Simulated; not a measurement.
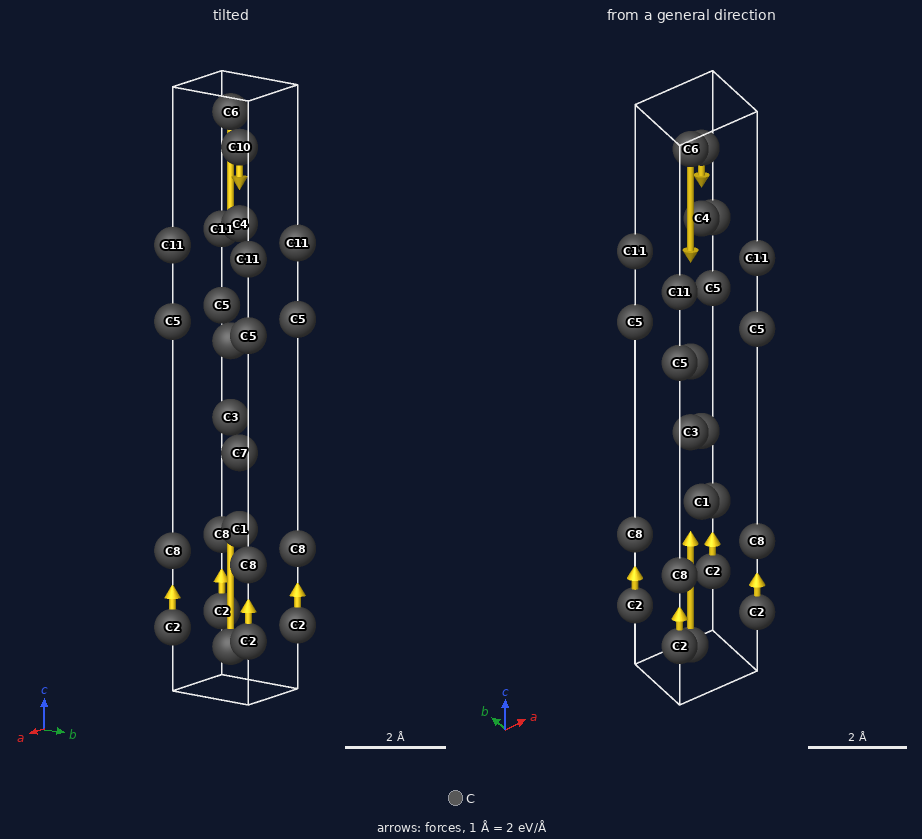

Structure drawing (spheres-only), viewed slightly off an axis and from a general direction. The frame is the simulation cell; atoms at its boundary are shown with their periodic copies. The arrows are the computed forces on the atoms.

System: C. Results below were computed with DFT PBE, scalar-relativistic, plane waves, PAW; the settings were plane waves up to 420 eV, k-point mesh 10×10×2, Gaussian smearing of 0.05 eV, no spin polarisation.

Could this be the end point of a relaxation?

Answer. No. The atoms still feel forces of up to about 4.3 eV/Å, far above a usual threshold of 0.01 to 0.03 eV/Å.

Which atom is pushed hardest?

Answer. C6 and C12, about 4.3 eV/Å.

Origin of the cell: a structure as deposited in the Crystallography Open Database. The crystal was then opened or pressed together across a cut. A calculation with the program used it as input.

Cost: a run of the PBE single point behind this (12 atoms in its input) took 1 s of wall time on 2 threads of Intel Xeon 6975P-C (Granite Rapids), with a peak memory of 0.4 GiB. The host was shared, so the time is rough. The program was a development build.
